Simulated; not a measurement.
**Run report: Ti8Al24F, geometry relaxation (part 1 of 3)**

Ti8Al24F (slab, 33 atoms in the cell), computed with DFT PBE, scalar-relativistic, plane waves, PAW, no spin polarisation.

The structure derives from an entry of the Crystallography Open Database. The input holds or restrains some coordinates. It belongs to a series of runs on one base structure; here: F put near a bridge Al-Al site.

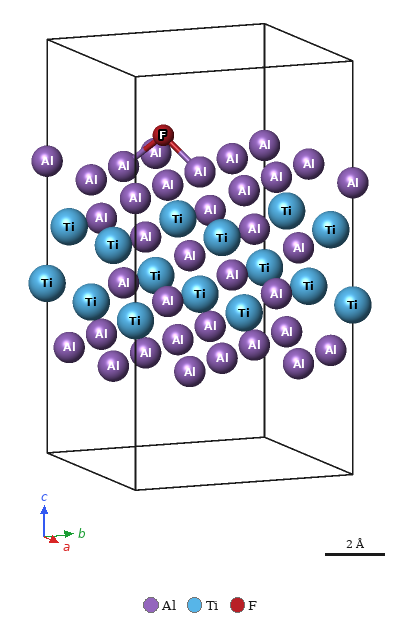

Fig. 1: The structure as given in the input (ball-and-stick view of the cell of the calculation, with the vacuum cut short, seen slightly off an axis). An atom can appear more than once, as a periodic image.

Key numbers

| quantity | value |
| --- | --- |
| outcome | converged under the restraints of the input |
| electrons treated | 175 |
| free energy | −33707.5616 eV |
| work function, top face | 4.26 eV |
| work function, bottom face | 4.33 eV |
| Fermi energy | 0.339 eV |
| gap on the k-point mesh | none (metallic) |
| final volume | 1581.07 Å³ |
| work function (upper face) | 4.26 eV |
| largest force (length of the vector) at the end, held atoms and coordinates included | 0.348 eV/Å |
| hardware | 4 threads of Intel Xeon (Granite Rapids), 32 GiB of memory available, shared host |
| wall time | 3.1 min (CPU time 12 min) |
| peak memory | 4.3 GiB |

The cell holds an odd number of electrons but the run has no spin polarisation.

The input
```yaml
crystal:
  lattice:
    - [7.8665414453, 0.0, 0.0]
    - [0.0, 8.0154941106, 0.0]
    - [0.0, 0.0, 25.0747359992]
  atoms:
    - { symbol: Al, position: [0.25, 0.0, 0.3389866198] }
    - { symbol: Al, position: [0.25, 0.5, 0.3389866198] }
    - { symbol: Al, position: [0.75, 0.0, 0.3389866198] }
    - { symbol: Al, position: [0.75, 0.5, 0.3389866198] }
    - { symbol: Al, position: [0.5, 0.25, 0.3389866198] }
    - { symbol: Al, position: [0.5, 0.75, 0.3389866198] }
    - { symbol: Al, position: [0.0, 0.25, 0.3389866198] }
    - { symbol: Al, position: [0.0, 0.75, 0.3389866198] }
    - { symbol: Ti, position: [0.5, 0.0, 0.4145827906] }
    - { symbol: Ti, position: [0.5, 0.5, 0.4145827906] }
    - { symbol: Ti, position: [0.0, 0.0, 0.4145827906] }
    - { symbol: Ti, position: [0.0, 0.5, 0.4145827906] }
    - { symbol: Al, position: [0.75, 0.25, 0.4227658128] }
    - { symbol: Al, position: [0.75, 0.75, 0.4227658128] }
    - { symbol: Al, position: [0.25, 0.25, 0.4227658128] }
    - { symbol: Al, position: [0.25, 0.75, 0.4227658128] }
    - { symbol: Al, position: [0.5, 0.25, 0.4988611816] }
    - { symbol: Al, position: [0.5, 0.75, 0.4988611816] }
    - { symbol: Al, position: [0.0, 0.25, 0.4988611816] }
    - { symbol: Al, position: [0.0, 0.75, 0.4988611816] }
    - { symbol: Ti, position: [0.75, 0.0, 0.5056031676] }
    - { symbol: Ti, position: [0.75, 0.5, 0.5056031676] }
    - { symbol: Ti, position: [0.25, 0.0, 0.5056031676] }
    - { symbol: Ti, position: [0.25, 0.5, 0.5056031676] }
    - { symbol: Al, position: [0.5, 0.0, 0.5832137864] }
    - { symbol: Al, position: [0.5, 0.5, 0.5832137864] }
    - { symbol: Al, position: [0.0, 0.0, 0.5832137864] }
    - { symbol: Al, position: [0.0, 0.5, 0.5832137864] }
    - { symbol: Al, position: [0.75, 0.25, 0.5833062954] }
    - { symbol: Al, position: [0.75, 0.75, 0.5833062954] }
    - { symbol: Al, position: [0.25, 0.25, 0.5833062954] }
    - { symbol: Al, position: [0.25, 0.75, 0.5833062954] }
    - { symbol: F, position: [0.3826272401, 0.379366543, 0.6303656144] }
basis:
  ecutwfc: 420
kpoints:
  mp_grid: { grid: [4, 4, 1] }
hamiltonian:
  xc: pbe
scf:
  occupations: { method: gaussian, width: 0.1 }
output:
  forces: true
  eigenvalues: true
  write_density: true
  write_potential: true
  elf: true
  volumetric_format: npy
relax:
  adjacent_minimum: "off"
  f_tol: 0.02
  max_steps: 70
  constraints: [{ sites: [0, 1, 2, 3, 4, 5, 6, 7, 8, 9, 10, 11, 12, 13, 14, 15] }]
efield:
  axis: 3
  dipole_correction: true
  ramp_width: 0.04
```

Command:
```bash
dft run input.yaml --threads 4 --pin off --max-ram 10240MiB --backend cpu --events-out ev --progress --plain --runs-dir out
```

The program's output
```
Engine: dft, x86_64-unknown-linux-gnu
Pseudopotentials: kind: paw
Pseudopotential: Al, paw, valence charge 3, recommended cutoff 420 eV (normal), Al.paw
Pseudopotential: Ti, paw, valence charge 12, recommended cutoff 420 eV (normal), Ti.paw
Pseudopotential: F, paw, valence charge 7, recommended cutoff 420 eV (normal), F.paw
Functional definition: PBE
  parameter kappa = 0.804
  parameter beta = 0.06672455060314922
  exchange = pbe_x(kappa = kappa, mu = beta*pi^2/3)
  correlation = pbe_c(beta = beta)
Crystal: 33 atoms, lattice volume = 1581.068 Å³
Basis set: ecut = 420 eV, 30887 PW (Γ), exchange–correlation on 108×108×360 points (8 copies of the dense FFT grid, shifted against one another)
Bands: 121, of which v1, the nominal top of the filled ones, is band 88 counted from 1 (87 counted from 0)
Symmetry: 1 space group operations
Space group: P1 (ITA 1), of the structure as read, at distance tolerance 1.2e-4 Å
k-points: 10 of 16 (time reversal used)
Non-local potential: Al, projectors of the file, l = 0: 2, l = 1: 2, l = 2: 1
Non-local potential: Ti, projectors of the file, l = 0: 3, l = 1: 2, l = 2: 3, l = 3: 1
Non-local potential: F, projectors of the file, l = 0: 2, l = 1: 2, l = 2: 1
PAW form: soft (Blöchl's): semilocal exchange-correlation on the pseudo side does not see the compensation charge
PAW one-centre angular grid: Al, 110 points (default); XC on 64 Gauss nodes
PAW one-centre angular grid: Ti, 590 points (default); XC on 64 Gauss nodes
PAW one-centre angular grid: F, 110 points (default); XC on 64 Gauss nodes
Initial density: superposition of atomic densities (neutral atoms: chi_scale 0, normalization atom), corrected by the library's trained network
Initial wavefunctions: pseudopotential atomic-orbital guess
Functional: x = pbe(κ = 0.804, μ = 0.2195149727645171), c = pbe(β = 0.06672455060314922)
SCF iter   1: F=—  HF=-33707.273923 eV  |F-HF|=—  |Δ(HF+E_count)|=         —  Δρ=2.61e-3  dr2=3.39e-1  ethr=1.77e-3  p=-0.044 e·Å  D=-5.08e-3 V/Å  ΔV_dip=0.13 eV  dr2_dipole=8.24e-2  V_vac-E_F(+/−)=4.35/4.22 eV  ⟨swp⟩=9.2  Hψ=6357  notcnv=0
efield: sawtooth ramp at fractional position 0.9647 (placed from the atoms, in the widest stretch of the axis that holds none; the zero of the levels goes with the place), width 0.0400; the density the first Hamiltonian is built on has a dipole p = -0.044 e·Å; the dipole correction subtracts the counter field D = -5.08e-3 V/Å, which shifts the + side's vacuum level by +0.13 eV against the − side's; the planar-averaged density in the ramp window peaks in size at 6.6e-6 e/Å³
preconditioner: auto → LDOS  [metal: Δε(μ)=0.026 eV  Ē_g=4.872 eV  σ=0.100 eV  W_gap=0.15  n_scr=194 (ndim 8)  ℏωp=9.7 eV  f_vac=0.571  D(μ)=14.99/eV (n_scr^D=66)  β→1.0]
SCF iter   2: F=—  HF=-33707.268828 eV  |F-HF|=—  |Δ(HF+E_count)|=   5.10e-3  Δρ=1.12e-3  dr2=4.16e-2  ethr=1.94e-4  p=0.015 e·Å  D=1.72e-3 V/Å  ΔV_dip=-0.04 eV  dr2_dipole=5.24e-3  V_vac-E_F(+/−)=4.28/4.32 eV  ⟨swp⟩=2.0  Hψ=1907  notcnv=0  defer=217
SCF iter   3: F=—  HF=-33707.265791 eV  |F-HF|=—  |Δ(HF+E_count)|=   3.04e-3  Δρ=3.98e-4  dr2=4.44e-3  ethr=2.38e-5  p=0.005 e·Å  D=5.21e-4 V/Å  ΔV_dip=-0.01 eV  dr2_dipole=8.91e-5  V_vac-E_F(+/−)=4.30/4.32 eV  ⟨swp⟩=2.1  Hψ=1554  notcnv=0  defer=217
SCF iter   4: F=—  HF=-33707.266327 eV  |F-HF|=—  |Δ(HF+E_count)|=   5.36e-4  Δρ=9.17e-5  dr2=2.33e-4  ethr=2.54e-6  p=0.007 e·Å  D=8.46e-4 V/Å  ΔV_dip=-0.02 eV  dr2_dipole=8.96e-6  V_vac-E_F(+/−)=4.30/4.32 eV  ⟨swp⟩=3.2  Hψ=1809  notcnv=0  defer=155
SCF iter   5: F=—  HF=-33707.266371 eV  |F-HF|=—  |Δ(HF+E_count)|=   4.37e-5  Δρ=2.39e-5  dr2=1.42e-5  ethr=1.33e-7  p=0.008 e·Å  D=9.30e-4 V/Å  ΔV_dip=-0.02 eV  dr2_dipole=1.32e-7  V_vac-E_F(+/−)=4.29/4.32 eV  ⟨swp⟩=2.3  Hψ=1708  notcnv=0  defer=98
iter 6 did not close the SCF: its close was put off until two iterations running show no level that it waits for move by more than its bar (scf_convergence_deferred on its scf_iter line)
SCF iter   6: F=-33707.266376 eV  HF=-33707.266376 eV  |F-HF|=2.17e-8  |Δ(HF+E_count)|=   5.73e-6  Δρ=7.79e-6  dr2=2.11e-6  ethr=5.71e-9  p=0.008 e·Å  D=9.58e-4 V/Å  ΔV_dip=-0.02 eV  dr2_dipole=1.34e-9  V_vac-E_F(+/−)=4.29/4.32 eV  ⟨swp⟩=25.3  Hψ=13236  notcnv=0
SCF iter   7: F=-33707.266378 eV  HF=-33707.266377 eV  |F-HF|=1.60e-7  |Δ(HF+E_count)|=   9.40e-7  Δρ=2.41e-6  dr2=1.59e-7  ethr=1.21e-9  p=0.008 e·Å  D=9.63e-4 V/Å  ΔV_dip=-0.02 eV  dr2_dipole=8.46e-9  V_vac-E_F(+/−)=4.29/4.32 eV  ⟨swp⟩=10.4  Hψ=8632  notcnv=0
SCF 1 converged in 7 iterations: F = -33707.266378 eV  dr2 = 1.59e-7
  greatest PAW one-centre occupation: 0.999 electrons in one spin orbital (limit 2), on the Ti atom at site 20 (counted from 0), in its partial waves of l = 0
relax step   1: F+E_penalty+E_count = -33707.26637753 eV  Δ(F+E_penalty+E_count) = +0.000e0 eV  max|allowed force component| = 1.269e0 eV/Å  Δτ_max = 0.0000 Å  (7 SCF iters, dr2 threshold 1.00e-5 eV, accepted)
Initial density: handed on by an earlier stage of this run
Initial wavefunctions: those handed on with the density
iter 1 solved again at ethr=1.96e-4 eV; its pass at ethr=3.10e-3 eV (dr2=3.44e-1 eV) is discarded
SCF iter   1: F=—  HF=-33707.524883 eV  |F-HF|=—  |Δ(HF+E_count)|=         —  Δρ=3.50e-3  dr2=3.10e-1  ethr=1.96e-4  p=0.008 e·Å  D=9.64e-4 V/Å  ΔV_dip=-0.02 eV  dr2_dipole=2.53e-2  V_vac-E_F(+/−)=4.29/4.31 eV  ⟨swp⟩=2.1  Hψ=3851  notcnv=0  defer=222
efield: sawtooth ramp at fractional position 0.9647 (handed on by an earlier solve), width 0.0400; the density the first Hamiltonian is built on has a dipole p = 0.008 e·Å; the dipole correction subtracts the counter field D = 9.64e-4 V/Å, which shifts the + side's vacuum level by -0.02 eV against the − side's; the planar-averaged density in the ramp window peaks in size at 6.8e-7 e/Å³
preconditioner: auto → LDOS  [metal: Δε(μ)=0.014 eV  Ē_g=4.857 eV  σ=0.100 eV  W_gap=0.08  n_scr=194 (ndim 8)  ℏωp=9.7 eV  f_vac=0.571  D(μ)=13.61/eV (n_scr^D=56)  β→1.0]
SCF iter   2: F=—  HF=-33707.486061 eV  |F-HF|=—  |Δ(HF+E_count)|=   3.88e-2  Δρ=1.54e-3  dr2=8.78e-2  ethr=1.77e-4  p=0.028 e·Å  D=3.16e-3 V/Å  ΔV_dip=-0.08 eV  dr2_dipole=3.35e-3  V_vac-E_F(+/−)=4.24/4.32 eV  ⟨swp⟩=2.4  Hψ=1576  notcnv=0  defer=222
SCF iter   3: F=—  HF=-33707.473035 eV  |F-HF|=—  |Δ(HF+E_count)|=   1.30e-2  Δρ=3.82e-4  dr2=7.05e-3  ethr=5.02e-5  p=0.017 e·Å  D=1.92e-3 V/Å  ΔV_dip=-0.05 eV  dr2_dipole=1.78e-4  V_vac-E_F(+/−)=4.27/4.32 eV  ⟨swp⟩=2.7  Hψ=1783  notcnv=0  defer=223
SCF iter   4: F=—  HF=-33707.472009 eV  |F-HF|=—  |Δ(HF+E_count)|=   1.03e-3  Δρ=9.36e-5  dr2=2.18e-4  ethr=4.03e-6  p=0.019 e·Å  D=2.17e-3 V/Å  ΔV_dip=-0.05 eV  dr2_dipole=1.37e-5  V_vac-E_F(+/−)=4.27/4.32 eV  ⟨swp⟩=3.0  Hψ=2245  notcnv=0  defer=223
SCF iter   5: F=-33707.472039 eV  HF=-33707.472032 eV  |F-HF|=6.64e-6  |Δ(HF+E_count)|=   2.27e-5  Δρ=2.37e-5  dr2=1.41e-5  ethr=5.71e-8  p=0.019 e·Å  D=2.20e-3 V/Å  ΔV_dip=-0.06 eV  dr2_dipole=5.80e-7  V_vac-E_F(+/−)=4.27/4.32 eV  ⟨swp⟩=26.1  Hψ=13700  notcnv=0
SCF 2 converged in 5 iterations: F = -33707.472039 eV  dr2 = 1.41e-5
relax step   2: F+E_penalty+E_count = -33707.47203857 eV  Δ(F+E_penalty+E_count) = -2.057e-1 eV  max|allowed force component| = 5.000e-1 eV/Å  Δτ_max = 0.1949 Å  (5 SCF iters, dr2 threshold 1.00e-4 eV, accepted)
SCF iter   1: F=—  HF=-33707.553467 eV  |F-HF|=—  |Δ(HF+E_count)|=         —  Δρ=1.55e-3  dr2=7.40e-2  ethr=3.95e-4  p=0.019 e·Å  D=2.20e-3 V/Å  ΔV_dip=-0.06 eV  dr2_dipole=1.42e-4  V_vac-E_F(+/−)=4.27/4.32 eV  ⟨swp⟩=2.3  Hψ=2179  notcnv=0  defer=226
efield: sawtooth ramp at fractional position 0.9647 (handed on by an earlier solve), width 0.0400; the density the first Hamiltonian is built on has a dipole p = 0.019 e·Å; the dipole correction subtracts the counter field D = 2.20e-3 V/Å, which shifts the + side's vacuum level by -0.06 eV against the − side's; the planar-averaged density in the ramp window peaks in size at 7.7e-7 e/Å³
preconditioner: auto → LDOS  [metal: Δε(μ)=0.012 eV  Ē_g=4.849 eV  σ=0.100 eV  W_gap=0.07  n_scr=194 (ndim 8)  ℏωp=9.7 eV  f_vac=0.571  D(μ)=13.24/eV (n_scr^D=56)  β→1.0]
SCF iter   2: F=—  HF=-33707.543361 eV  |F-HF|=—  |Δ(HF+E_count)|=   1.01e-2  Δρ=7.06e-4  dr2=2.45e-2  ethr=4.23e-5  p=0.029 e·Å  D=3.29e-3 V/Å  ΔV_dip=-0.08 eV  dr2_dipole=1.28e-3  V_vac-E_F(+/−)=4.25/4.33 eV  ⟨swp⟩=2.0  Hψ=1957  notcnv=0  defer=226
SCF iter   3: F=—  HF=-33707.541113 eV  |F-HF|=—  |Δ(HF+E_count)|=   2.25e-3  Δρ=1.92e-4  dr2=1.90e-3  ethr=1.40e-5  p=0.021 e·Å  D=2.37e-3 V/Å  ΔV_dip=-0.06 eV  dr2_dipole=8.46e-5  V_vac-E_F(+/−)=4.27/4.33 eV  ⟨swp⟩=2.0  Hψ=1511  notcnv=0  defer=226
SCF iter   4: F=—  HF=-33707.541822 eV  |F-HF|=—  |Δ(HF+E_count)|=   7.08e-4  Δρ=4.12e-5  dr2=4.20e-5  ethr=1.08e-6  p=0.022 e·Å  D=2.56e-3 V/Å  ΔV_dip=-0.06 eV  dr2_dipole=7.78e-7  V_vac-E_F(+/−)=4.26/4.33 eV  ⟨swp⟩=2.0  Hψ=1520  notcnv=0  defer=226
SCF iter   5: F=-33707.541833 eV  HF=-33707.541832 eV  |F-HF|=1.14e-6  |Δ(HF+E_count)|=   1.06e-5  Δρ=1.42e-5  dr2=3.61e-6  ethr=8.93e-9  p=0.023 e·Å  D=2.58e-3 V/Å  ΔV_dip=-0.06 eV  dr2_dipole=6.93e-10  V_vac-E_F(+/−)=4.26/4.33 eV  ⟨swp⟩=26.2  Hψ=14017  notcnv=0
SCF 3 converged in 5 iterations: F = -33707.541833 eV  dr2 = 3.61e-6
relax step   3: F+E_penalty+E_count = -33707.54183324 eV  Δ(F+E_penalty+E_count) = -6.979e-2 eV  max|allowed force component| = 2.117e-1 eV/Å  Δτ_max = 0.0649 Å  (5 SCF iters, dr2 threshold 1.56e-5 eV, accepted)
SCF iter   1: F=—  HF=-33707.565119 eV  |F-HF|=—  |Δ(HF+E_count)|=         —  Δρ=1.42e-3  dr2=4.12e-2  ethr=2.93e-4  p=0.023 e·Å  D=2.58e-3 V/Å  ΔV_dip=-0.06 eV  dr2_dipole=1.17e-4  V_vac-E_F(+/−)=4.26/4.33 eV  ⟨swp⟩=2.0  Hψ=2137  notcnv=0  defer=232
efield: sawtooth ramp at fractional position 0.9647 (handed on by an earlier solve), width 0.0400; the density the first Hamiltonian is built on has a dipole p = 0.023 e·Å; the dipole correction subtracts the counter field D = 2.58e-3 V/Å, which shifts the + side's vacuum level by -0.06 eV against the − side's; the planar-averaged density in the ramp window peaks in size at 1.0e-6 e/Å³
preconditioner: auto → LDOS  [metal: Δε(μ)=0.020 eV  Ē_g=4.841 eV  σ=0.100 eV  W_gap=0.11  n_scr=194 (ndim 8)  ℏωp=9.7 eV  f_vac=0.571  D(μ)=12.93/eV (n_scr^D=48)  β→1.0]
SCF iter   2: F=—  HF=-33707.560227 eV  |F-HF|=—  |Δ(HF+E_count)|=   4.89e-3  Δρ=6.14e-4  dr2=1.75e-2  ethr=2.35e-5  p=0.029 e·Å  D=3.37e-3 V/Å  ΔV_dip=-0.08 eV  dr2_dipole=6.46e-4  V_vac-E_F(+/−)=4.25/4.33 eV  ⟨swp⟩=2.5  Hψ=1963  notcnv=0  defer=232
SCF iter   3: F=—  HF=-33707.558547 eV  |F-HF|=—  |Δ(HF+E_count)|=   1.68e-3  Δρ=1.64e-4  dr2=1.40e-3  ethr=9.98e-6  p=0.024 e·Å  D=2.76e-3 V/Å  ΔV_dip=-0.07 eV  dr2_dipole=3.52e-5  V_vac-E_F(+/−)=4.26/4.33 eV  ⟨swp⟩=2.0  Hψ=1506  notcnv=0  defer=232
SCF iter   4: F=—  HF=-33707.559279 eV  |F-HF|=—  |Δ(HF+E_count)|=   7.32e-4  Δρ=2.94e-5  dr2=2.00e-5  ethr=7.98e-7  p=0.025 e·Å  D=2.88e-3 V/Å  ΔV_dip=-0.07 eV  dr2_dipole=5.36e-7  V_vac-E_F(+/−)=4.26/4.33 eV  ⟨swp⟩=2.0  Hψ=1515  notcnv=0  defer=232
SCF iter   5: F=-33707.559286 eV  HF=-33707.559286 eV  |F-HF|=2.13e-7  |Δ(HF+E_count)|=   7.22e-6  Δρ=1.11e-5  dr2=2.16e-6  ethr=3.98e-9  p=0.025 e·Å  D=2.90e-3 V/Å  ΔV_dip=-0.07 eV  dr2_dipole=1.80e-8  V_vac-E_F(+/−)=4.26/4.33 eV  ⟨swp⟩=25.0  Hψ=13692  notcnv=0
SCF 4 converged in 5 iterations: F = -33707.559286 eV  dr2 = 2.16e-6
relax step   4: F+E_penalty+E_count = -33707.55928625 eV  Δ(F+E_penalty+E_count) = -1.745e-2 eV  max|allowed force component| = 8.065e-2 eV/Å  Δτ_max = 0.0786 Å  (5 SCF iters, dr2 threshold 6.96e-6 eV, accepted)
```
